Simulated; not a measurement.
Structure data:

```
Hf O
1.0
     4.83820    0.00000    0.00000
     0.00000    4.83820    0.00000
     0.00000    0.00000    3.22035
Hf O
2 4
Direct
  0.00025 0.99945 0.00000
  0.50055 0.50025 0.50000
  0.19481 0.81126 0.50000
  0.29931 0.29610 0.00000
  0.68915 0.68594 0.00000
  0.80498 0.20110 0.50000
```

What would you see if this were drawn?

The structure is one of HfO₂. Strictly the space group is Pm (No. 6, within 0.01 Å). It is a distorted form of a primitive tetragonal structure, space group P4_2/mnm (No. 136) within 0.25 Å: rutile. It has 6 atoms to the cell (2 Hf, 4 O). Hf bonds to six O in a distorted octahedral arrangement at 2.04 to 2.14 Å. O is surrounded by three Hf at 2.04 to 2.14 Å. Some metal-metal contacts may not be counted. The bonds build a three-dimensional framework.

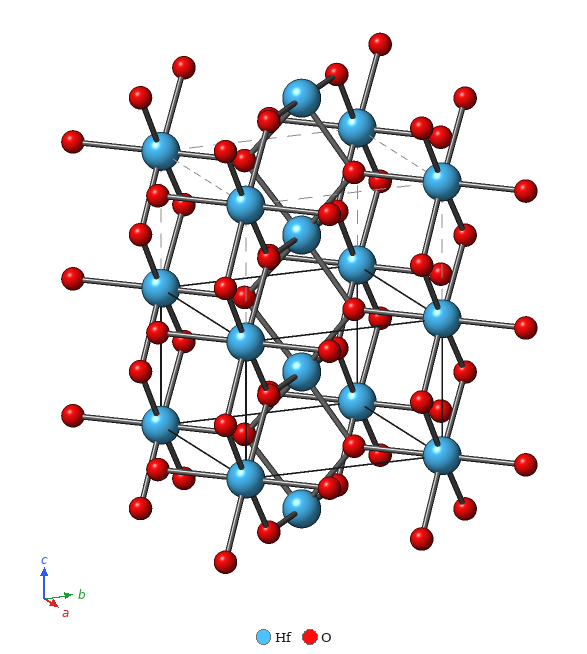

We look at a ball-and-stick model of the crystal slightly off an axis. The unit cell (solid box) is repeated to 1×1×2 cells. The bonded neighbours beyond the faces are included. Colours: hafnium blue, oxygen red.

Its origin is a structure listed in the Materials Project. The cell was then strained or its atoms displaced on purpose. It was run through an electronic-structure code as a DFT input.

Time and hardware: the r2SCAN single point behind this (6 atoms in its input) needed 42 s on 2 threads of Arm Neoverse V2, with a peak memory of 0.63 GiB. Launch command: `dft run input.yaml --threads 2 --pin off --max-ram 5120MiB --backend cpu --events-out ev --progress --plain --runs-dir out`. The host was shared, so the time is rough. The program was a development build.
